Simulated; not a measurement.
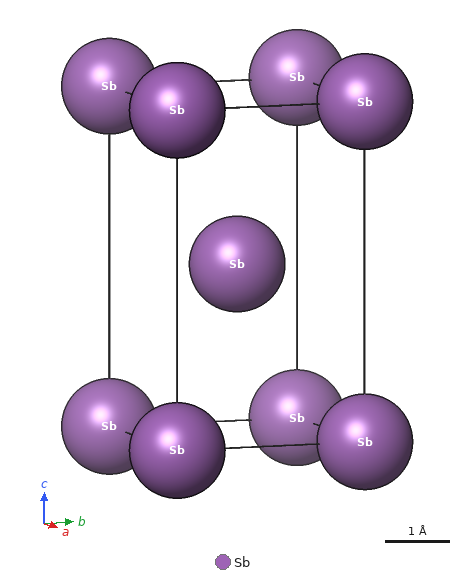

The image is a spheres-only drawing of a crystal, viewed slightly off an axis. The lines enclose the conventional unit cell; boundary atoms appear with their images.

Q: Give the number of atoms in the outlined cell.

A: 2 (antimony), counting shared atoms by their share.

Q: Lattice type?

A: Body-centred tetragonal.

Q: Identify the space group.

A: I4/mmm (No. 139), with Sb on 2a.

The starting point was a structure listed in the Materials Project. Earlier steps of the study may have refined or changed the cell and positions. It was the input of a calculation with the program.

The r2SCAN single point behind this took 42 s of wall time on one thread (processor not recorded). The program was a development build.
